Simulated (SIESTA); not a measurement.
# Energy of SnO2 along an even scaling of the cell

System: SnO2 (3 atoms in the cell).
Method: Kohn-Sham DFT of a periodic cell, PBEsol, PseudoDojo 0.4 standard, converted to PSML, no spin polarisation (SIESTA 5.4.2).

The 7 runs differ only in the geometry, by an even scaling of the cell at fixed fractional positions. The structure derives from a Materials Project entry.

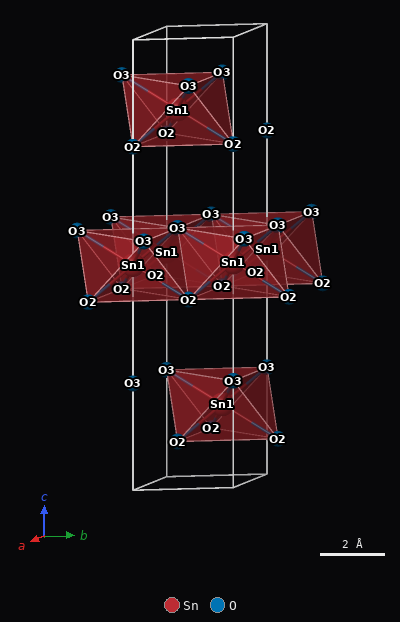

Figure 1. The structure of run 4 (polyhedral view of the cell 3 times as large as that of the calculation, set on its symmetry axes, seen slightly off an axis; polyhedra are completed across the faces of the cell; atoms are numbered from 1 in the order of the input). An atom can appear more than once, as a periodic image.

**Input of run 4**
```
SystemName                      SnO2
SystemLabel                     SnO2
NumberOfSpecies                 2
NumberOfAtoms                   3
%block ChemicalSpeciesLabel
  1  50 Sn
  2   8 O
%endblock ChemicalSpeciesLabel

LatticeConstant                 1.0 Ang
%block LatticeVectors
     1.6170930752     0.9336291223     4.8005925840
    -1.6170930752     0.9336291223     4.8005925840
     0.0000000000    -1.8672582446     4.8005925840
%endblock LatticeVectors
AtomicCoordinatesFormat         Fractional
%block AtomicCoordinatesAndAtomicSpecies
     0.5000000000     0.5000000000     0.5000000000  1  Sn
     0.7628300000     0.7628300000     0.7628300000  2  O
     0.2371700000     0.2371700000     0.2371700000  2  O
%endblock AtomicCoordinatesAndAtomicSpecies

%block kgrid.MonkhorstPack
   10   0   0  0.0
    0  10   0  0.0
    0   0  10  0.0
%endblock kgrid.MonkhorstPack
XC.Functional                   GGA
XC.Authors                      PBEsol
PAO.BasisSize                   DZP
PAO.EnergyShift                 0.003 Ry
Mesh.Cutoff                     800 Ry
OccupationFunction              FD
ElectronicTemperature           0.05 eV
MaxSCFIterations                120
SCF.MustConverge                false
SCF.Mixer.Method                Pulay
SCF.Mixer.Weight                0.25
SCF.Mixer.History               8
SCF.DM.Tolerance                5.0e-05
SCF.H.Tolerance                 1.0e-03 eV
WriteForces                     true
Charge.Mulliken                 end
%block PAO.Basis
  Sn 4
  n=5 0 2
    6.406 0.000
  n=5 1 2
    8.599 0.000
  n=4 2 2
    3.767 0.000
  n=5 2 1
    8.599
%endblock PAO.Basis
```

Command:
```bash
siesta SnO2.fdf > SnO2.out 2>&1
```

Lattice vectors (Å) and fractional positions of run 4:
```
   1.617093    0.933629    4.800593
  -1.617093    0.933629    4.800593
   0.000000   -1.867258    4.800593
Sn  0.500000  0.500000  0.500000
O   0.762830  0.762830  0.762830
O   0.237170  0.237170  0.237170
```

Run 3 differs from it as follows:
```diff
-     1.6170930752     0.9336291223     4.8005925840
-    -1.6170930752     0.9336291223     4.8005925840
-     0.0000000000    -1.8672582446     4.8005925840
+     1.6062397745     0.9273629662     4.7683728710
+    -1.6062397745     0.9273629662     4.7683728710
+     0.0000000000    -1.8547259325     4.7683728710
```

**Results, with one run withheld**

| run | volume per atom (Å³) | free energy per atom, from the lowest run given (meV) | pressure (GPa) | gap on the mesh (eV) |
| --- | --- | --- | --- | --- |
| 1 | 13.626 | 28.04 | 10.90 | 2.20 |
| 2 | 13.916 | 12.05 | 6.86 | 2.05 |
| 3 | 14.206 | ? | ? | ? |
| 4 | 14.496 | 0.00 | 0.07 | 1.78 |
| 5 | 14.785 | 2.55 | −2.81 | 1.66 |
| 6 | 15.075 | 9.95 | −5.32 | 1.54 |
| 7 | 15.365 | 21.60 | −7.52 | 1.44 |

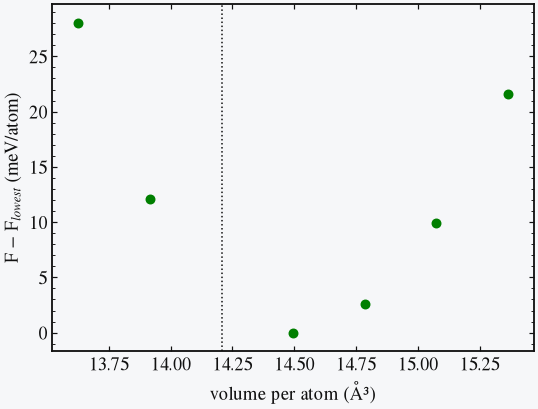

Figure 2. Free energy per atom of the runs given; the dotted line marks run 3.

Fit the runs given and predict run 3.

A cubic polynomial in V^(−2/3) (the Birch–Murnaghan form), fitted to the 6 runs given, misses them by at most 0.03 meV per atom. With x = V^(−2/3) − 0.16800 Å⁻², it reads F = 0.040129 − 183.28 x + 5.4112e+05 x² + 1.5378e+06 x³ (meV per atom). At run 3 it gives 2.95 meV per atom, and the run itself gives 2.95. The slope of the fit gives a pressure −dF/dV of 3.25 GPa there, and the run prints 3.28 GPa. The fit has its minimum at 14.500 Å³ per atom, where V d²F/dV² gives 151 GPa. Cell shape and fractional positions are held, so this is the stiffness under even scaling; the relaxed bulk modulus wasn't computed and can be far lower in a crystal of layers, chains or molecules like this one. The gap on the mesh goes, without turning, from 2.20 eV in run 1 to 1.44 eV in run 7; run 3 has 1.91 eV. These are gaps of this functional on this mesh, which can miss the band edges; they aren't the measured gap.

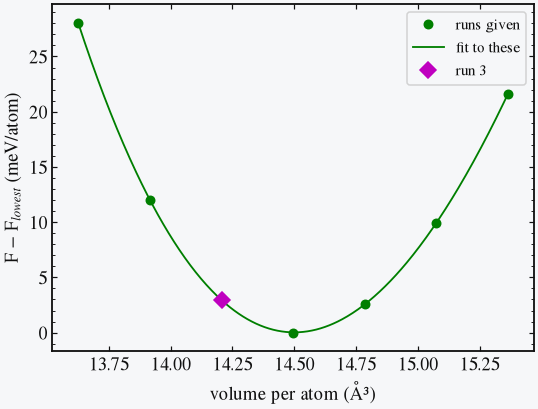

Figure 3. The fit and the withheld run.

**Some lines of the output (run 3)**
```
[...]
outcell: Cell volume (Ang**3)        :     42.6169
stepf: Fermi-Dirac step function
siesta: Etot    =     -3031.628009
siesta: FreeEng =     -3031.628009
        iscf     Eharris(eV)        E_KS(eV)     FreeEng(eV)     dDmax    Ef(eV) dHmax(eV)
siesta: E_KS(eV) =            -3035.9266
siesta: E_KS - E_eggbox =     -3035.9266
siesta: Etot    =     -3035.926557
siesta: FreeEng =     -3035.926557
siesta:         Fermi =      -6.596360
siesta: Cell volume =         42.616873 Ang**3
    Orbital volume contribution        =           2.021431 eV
```

Notes: Points of doubt noted for this run: mulliken charges of long orbitals. With a small basis of atomic orbitals these values can differ much from converged plane-wave results.

Cost: 7 timed runs behind this (PBEsol single point; inputs of 3 atoms) took 2.4 to 3.1 min of wall time each (median 2.7 min), on one thread of Arm Neoverse V2. Launch command of the longest: `siesta < SnO2.fdf > SnO2.out 2>&1`. The hosts were shared with other jobs, which can slow a run.
